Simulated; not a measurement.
Here is a crystal structure:

```yaml
crystal:
  lattice:
    - [4.05408, 0.00000, 0.00000]
    - [-2.02704, 3.51094, 0.00000]
    - [0.00000, 0.00000, 5.11963]
  atoms:
    - { symbol: Te, position: [0.33333, 0.66667, 0.26545] }
    - { symbol: Te, position: [0.66667, 0.33333, 0.73455] }
    - { symbol: Pt, position: [0.00000, 0.00000, 0.00000] }
```

Interpret the file: composition, symmetry and coordination.

Answer. The formula is Te2Pt. It is primitive hexagonal, space group P-3m1 (No. 164). Its structure type: cadmium iodide (CdI₂, 1T) type. It has 3 atoms to the cell (2 Te, 1 Pt). The polyhedra are PtTe6 octahedra; they share edges. The coordination shell of Te holds three Pt in a trigonal pyramidal arrangement at 2.71 Å. The neighbours of Pt are six Te in a distorted octahedral arrangement at 2.71 Å. The contacts within bonding distance build Te2Pt layers parallel to (001).

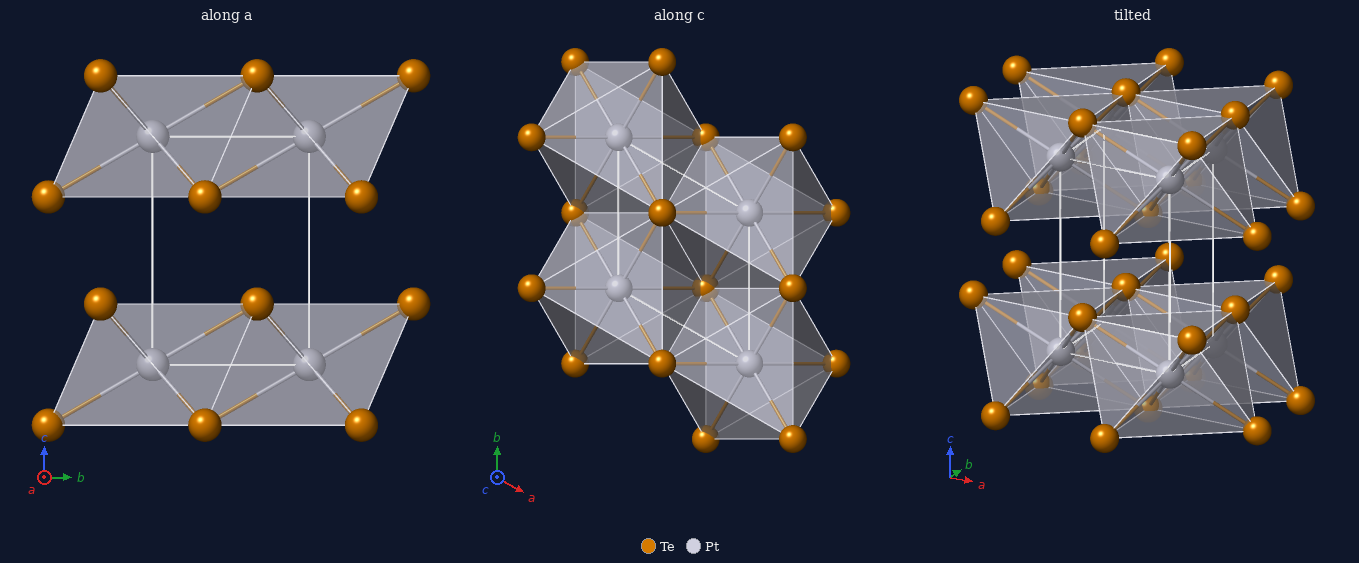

Polyhedral drawing of the structure, looking along the a axis, along the c axis and slightly off an axis. The conventional unit cell is outlined; an atom on or near a face, edge or corner is repeated at each equivalent position. A few atoms beyond the faces are included. Colours: tellurium orange, platinum light grey.

Origin of the cell: a structure as deposited in the Crystallography Open Database. It was relaxed at fixed volume with DFT PBE, scalar-relativistic, plane waves, PAW.

Cost: the PBE fixed-volume relaxation behind this (3 atoms in its input) took 15 s (wall time) on 4 threads of Intel Xeon Platinum 8259CL (Skylake/Cascade Lake), with a peak memory of 0.57 GiB. Launch command: `dft run input.yaml --threads 4 --pin off --max-ram 9216MiB --backend cpu --events-out ev --progress --plain --runs-dir out`. The host was shared with other jobs. The program was a development build.
